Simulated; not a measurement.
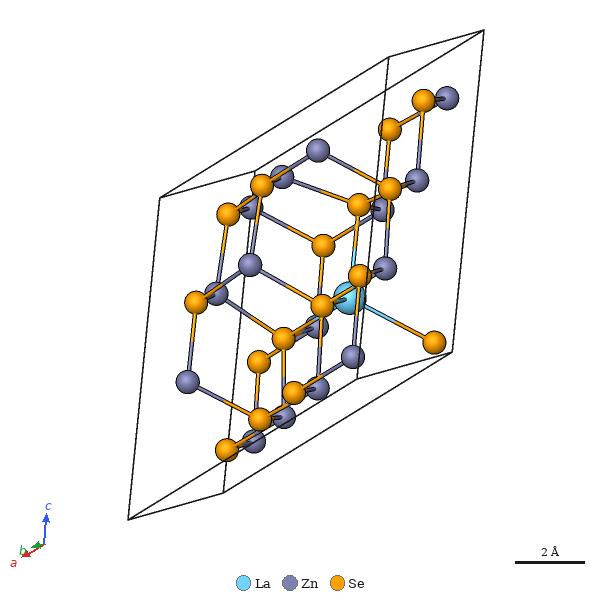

An orthographic ball-and-stick view of the structure, from a general direction. The edges of the supercell are marked. The host is ZnSe, in a cell of 32 sites, and the cell is neutral.

> Spot the defect.

Lanthanum on a zinc site (a substitutional impurity). It is bonded to four Se in a tetrahedral arrangement at about 2.8 Å.

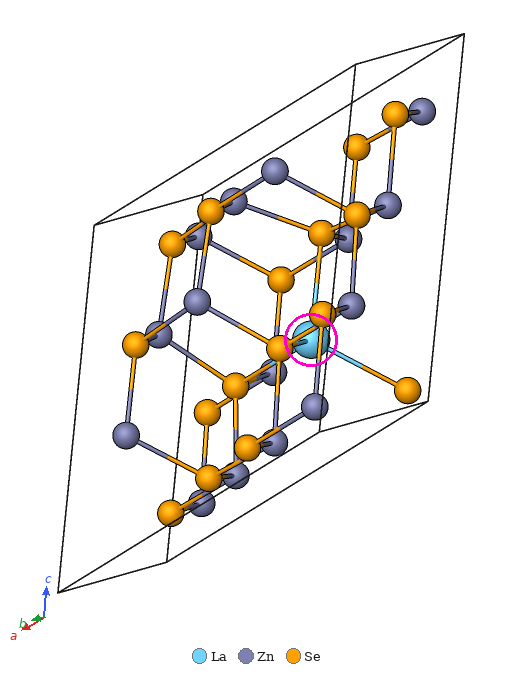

The same cell with a ring at the defect's site.

The atoms were relaxed in the host's cell with the program, DFT PBEsol, scalar-relativistic, plane waves, PAW.

Cost: the PBEsol relaxation behind this (32 atoms in its input) took 3.3 min on 8 threads of Arm Neoverse V1, with a peak memory of 3.9 GiB. The machine was shared with other jobs. The program was a development build.
